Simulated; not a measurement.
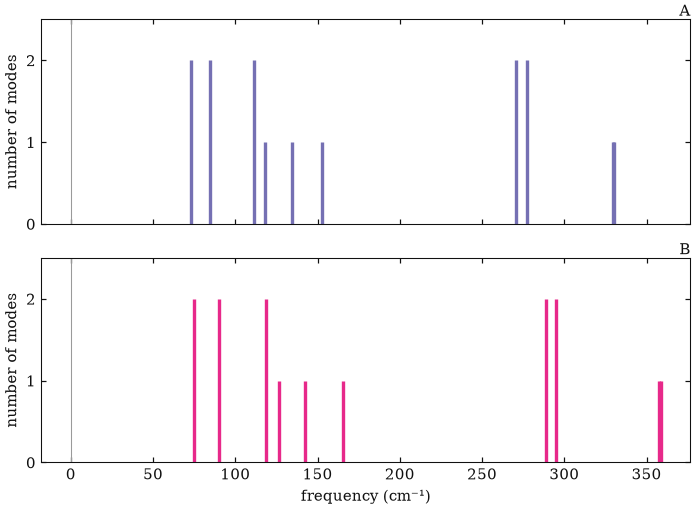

The figure compares two calculations of the zone-centre optical phonon frequencies (the three acoustic modes are left out). The first is for Hf₂S, space group P6_3/mmc (No. 194).

Structure:
```yaml
crystal:
  lattice:
    - [3.24833, 0.00000, 0.00000]
    - [-1.62417, 2.81314, 0.00000]
    - [0.00000, 0.00000, 11.48970]
  atoms:
    - { symbol: Hf, position: [0.66667, 0.33333, 0.89920] }
    - { symbol: Hf, position: [0.33333, 0.66667, 0.39920] }
    - { symbol: Hf, position: [0.66667, 0.33333, 0.60080] }
    - { symbol: Hf, position: [0.33333, 0.66667, 0.10080] }
    - { symbol: S, position: [0.00000, 0.00000, 0.75000] }
    - { symbol: S, position: [0.00000, 0.00000, 0.25000] }
```

Computed with an electronic-structure code: harmonic phonon frequencies at the zone centre with atoms at rest in the given cell, without the long-range term of polar modes, the three translations left out, imaginary frequencies are negative; plane waves with PAW datasets, Γ-centred k mesh. Level: LDA, no spin polarisation.

- wave cutoff: 420 eV
- k mesh: 12×12×4
- occupations: Fermi–Dirac
- smearing width: 0.15 eV
- pressure: 8 GPa
- phonon method: linear response

In the second, the cell is expanded by 5.1 % in volume, to 18.39 Å³/atom, with shape and atoms relaxed (pressure 0 GPa against 8).

**Which of A and B is the second calculation, and what did the change do?**

A. The highest mode falls from 358.7 to 330.4 cm⁻¹ (−7.9 %) and the lowest optical mode falls from 74.7 to 73.3 cm⁻¹ (−1.9 %). The shift of the highest mode amounts to a Grüneisen parameter of 1.66.

For both, limits of the calculation: metal sensitive to the k mesh.

Run times: of two timed runs behind this (LDA phonon), the shorter took 6.4 min of wall time and the longer 7.1 min, on 2 threads of Intel Xeon Platinum 8259CL (Skylake/Cascade Lake) or Intel Xeon Platinum 8375C (Ice Lake). Launch command of the longer: `dft run input.yaml --threads 2 --pin off --max-ram 6144MiB --backend cpu --events-out ev --progress --plain --runs-dir out`. The hosts were shared with other jobs. The program was a development build.
